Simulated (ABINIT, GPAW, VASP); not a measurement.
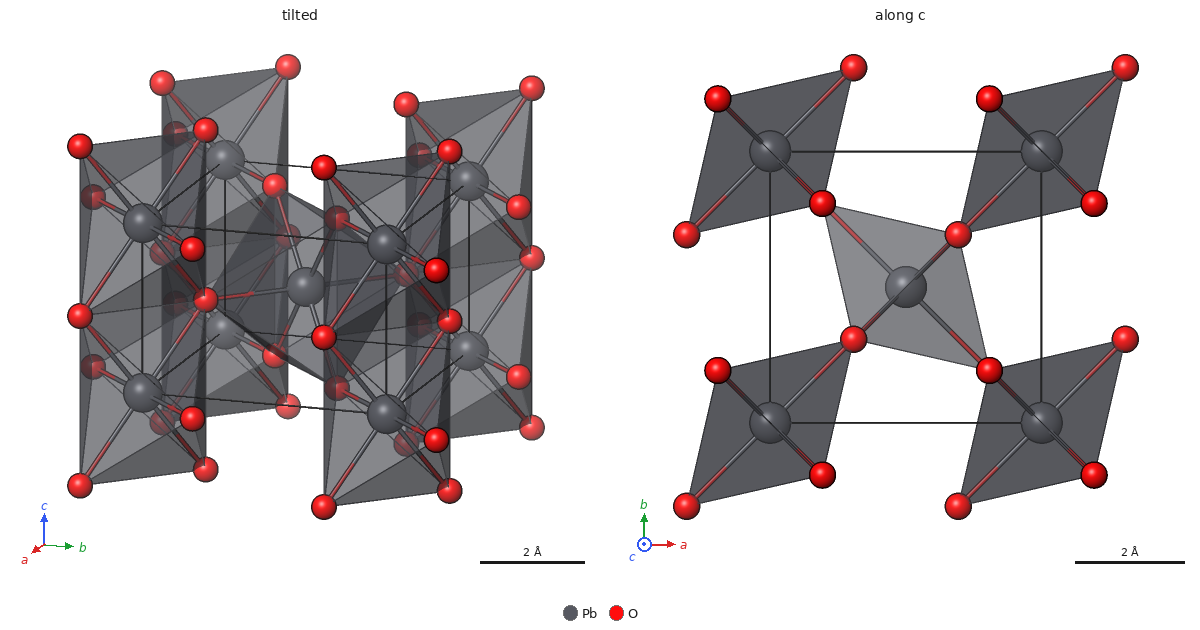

PbO2, rutile, space group P4₂/mnm (No. 136), a = 4.995 Å, b = 4.995 Å, c = 3.409 Å, α = 90.00°, β = 90.00°, γ = 90.00°. Polyhedral representation of a periodic structure, projected slightly off an axis and along the c axis. Lines trace the edges of the conventional unit cell. Some atoms of the next cells are drawn as well. The cell is a structure listed in the Materials Project.

One fixed geometry in three programs or potential sets. Alike in all runs: functional PBE; k mesh 6 × 6 × 8 on the run's cell of 6 atoms; occupations fermi-dirac, width 0.05 eV; no spin polarisation; no spin-orbit coupling.

| program | gap (eV) | pressure (GPa) |
| --- | --- | --- |
| GPAW (PAW data 1.2.1) | ? | ? |
| VASP (PBE potentials, release 64 Pb_d, O) | 0.09 | 6.0 |
| ABINIT (JTH PAW PBE v2.0) | 0.09 | 6.2 |

> Estimate the row of GPAW (PAW data 1.2.1).

A gap of 0.10 eV and a pressure of 4.2 GPa. The other rows span 0.09 to 0.09 eV and 6.0 to 6.2 GPa.

> Is this cell larger or smaller than the equilibrium cell of this functional?

Smaller: all pressures given are positive (4.2 to 6.2 GPa), so its volume would grow.

Gaps are the least found among the computed k-points, which can miss the band edges. Plane-wave pressures hold the error of each finite cutoff.

Caveat: spin-orbit coupling is left out, which shifts the gaps of compounds of heavy elements; gaps of a few tenths of an eV or less are fragile: at this level of theory the bands may already be inverted off the mesh, while the real compound's gap is often wider than semilocal functionals give.

Wall time with 6 atoms in the input: PBE single point in GPAW, 3.6 min on one thread of Arm Neoverse V2. Time covers all that its run computed. The hosts were shared with other jobs, which can slow a run.
